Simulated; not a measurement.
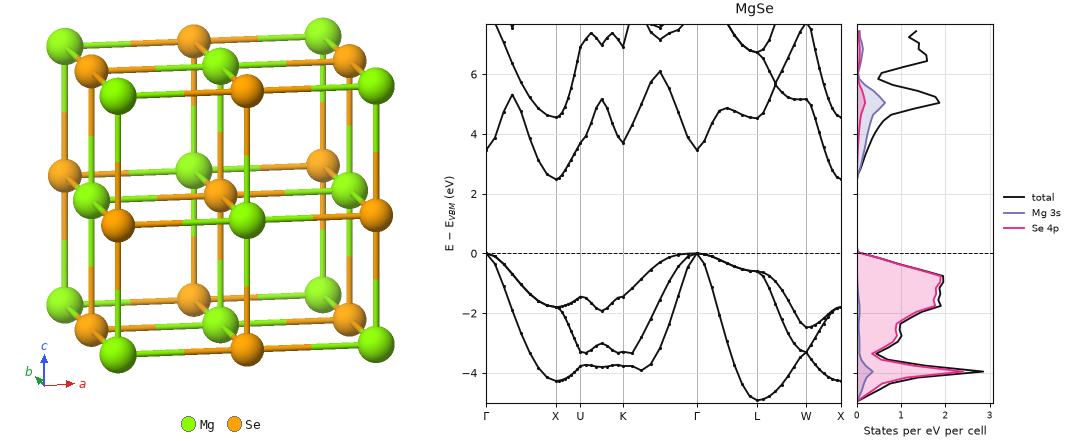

Band structure and density of states, beside the structure. Energies are counted from the top of the valence band. The path runs straight from each named point to the next. The partial curves are projected on atomic shells; they sum to less than the total at higher energies, where shells without a projector contribute.

System: MgSe, space group Fm-3m (No. 225), 2 atoms in the cell.

DFT, r2SCAN, all-electron LAPW, scalar-relativistic, no spin polarisation, 10×10×10 k mesh, Fermi-Dirac smearing of 0.01 eV.

Metal, semiconductor or insulator, and what is the gap?

Answer. The material is gapped. The gap along this path is 2.48 eV and indirect, from the valence-band top at Γ to the conduction-band bottom at X; the smallest direct gap is 3.46 eV, at Γ.

How many bands meet at the valence-band top?

Answer. Three bands meet at the valence-band top at Γ: it is triply degenerate (spin aside).

What are the direct gaps at K, X and L?

Answer. The direct gaps are 5.15 eV at K, 4.28 eV at X and 5.12 eV at L.

Which states form the band edges?

Answer. By projected weight, the top eV of the valence band is Se 4p almost alone; the bottom eV of the conduction band is Mg 3s (85 %).

Where is the tallest peak in the window, and which states make it?

Answer. The tallest peak in the window is at −4.0 eV; by projected weight it is Se 4p (85 %) and Mg 3s (15 %).

Run time: the run behind this (2 atoms in its input) took 12 s of wall time on one thread (processor not recorded). The program was a development build.
